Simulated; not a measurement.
CdO

Input

```
crystal:
  lattice:
    - [0.0, 2.3495, 2.3495]
    - [2.3495, 0.0, 2.3495]
    - [2.3495, 2.3495, 0.0]
  atoms:
    - { symbol: Cd, position: [0.0, 0.0, 0.0] }
    - { symbol: O, position: [0.5, 0.5, 0.5] }
hamiltonian:
  xc: hse06
  pseudopotentials: { kind: paw }
kpoints:
  mp_grid: { grid: [5, 5, 5] }
scf:
  occupations: { method: fermi_dirac, width: 0.05 }
output:
  forces: true
  stress: true
  write_density: true
  write_potential: true
  elf: true
  volumetric_format: npy
relax:
  f_tol: 0.01
  max_steps: 40
  cell: { stress_tol: 0.05 }
```

Run with:

```sh
dft run input.yaml --threads 2 --pin off --max-ram 5632MiB --backend cpu --events-out ev --progress --plain --runs-dir out
```

Below, planes, directions and counts refer to the conventional cell (a = 4.71 Å, b = 4.71 Å, c = 4.71 Å, α = 90.00°, β = 90.00°, γ = 90.00°).

The fields are those of the relaxed geometry.

Space group Fm-3m.

The calculation used an electronic-structure code Kohn-Sham DFT of a periodic cell, HSE06, built-in PAW.

In a PAW calculation such maps are meaningful between the atoms, not at the nuclei.

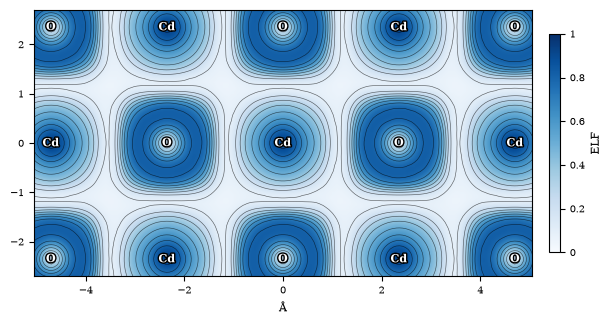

Figure 1. Electron localisation function on the (010) plane of the conventional cell.

### What do the fields say about this system?

- Atoms in the plane: Cd and O.
- Cd–O (2.35 Å): the ELF peaks at about 0.80 in the valence shell of O, 0.6 Å from its nucleus, and drops to about 0.10 between the two atoms: no shared electron pair shows on this line.
- The features right at Cd lie inside the PAW spheres, where the map follows smoothed inner orbitals and isn't to be read closely.

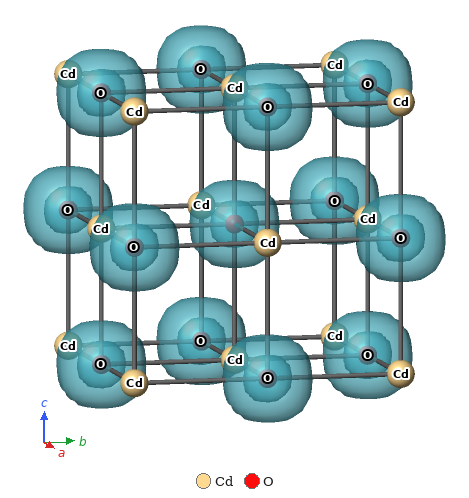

Figure 2. Isosurface of the electron localisation function at 0.75 (cyan), seen slightly off an axis. Only the valence region is drawn (cores and ρ < 0.01 e/Å³ removed). Sticks mark near contacts.

### Describe the localisation domains.

At this value the surface marks out four regions wrapped around O (the valence shell of each), counted in one cell of 8 atoms. Regions shared between cells count once.

### Metal or insulator at this level of theory?

It is gapped, with a Kohn–Sham gap of 1.0 eV on the k-point mesh (the band edges may lie off the mesh, which would make the gap smaller).

The HSE06 cell relaxation behind this (2 atoms in its input) took 19 s of wall time on 2 threads of Arm Neoverse V2, with a peak memory of 0.64 GiB. The host was shared, so the time is rough. The program was a development build.
